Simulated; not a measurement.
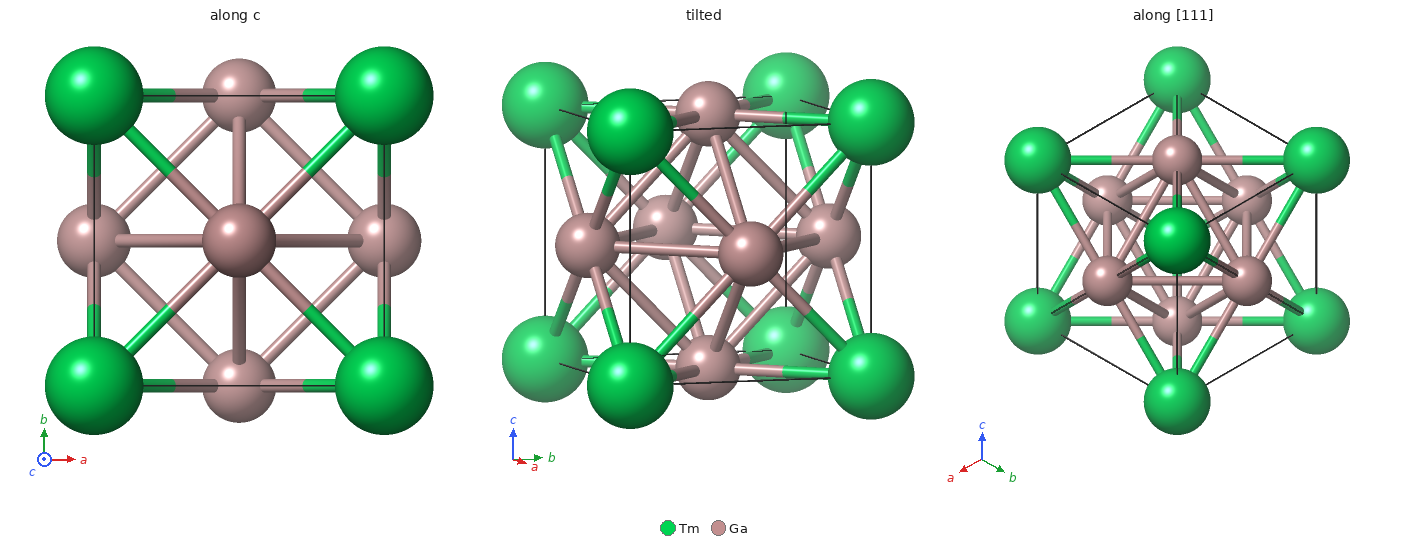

Ball-and-stick drawing of the structure, looking along the c axis, slightly off an axis and along [111]. Atoms at the boundary of the conventional unit cell (the box) are drawn once for each face, edge or corner they touch.

### Count the atoms and give the formula.

TmGa$_{3}$. The cell holds 1 Tm, 3 Ga, counting shared atoms by their share.

### What kind of lattice is this?

Primitive cubic.

### Which of the 230 space groups is it?

Pm-3m (No. 221), with Tm on 1a and Ga on 3c.

### Name the structure type.

Cu₃Au (L1₂) type.

The model is a structure as deposited in the Crystallography Open Database, scaled to 101.3 % of the listed volume; its atoms and cell weren't optimised. A calculation with the program used it as input.

Cost: the run behind this (8 atoms in its input) took 42 s of wall time on 2 threads (processor not recorded). The program was a development build.
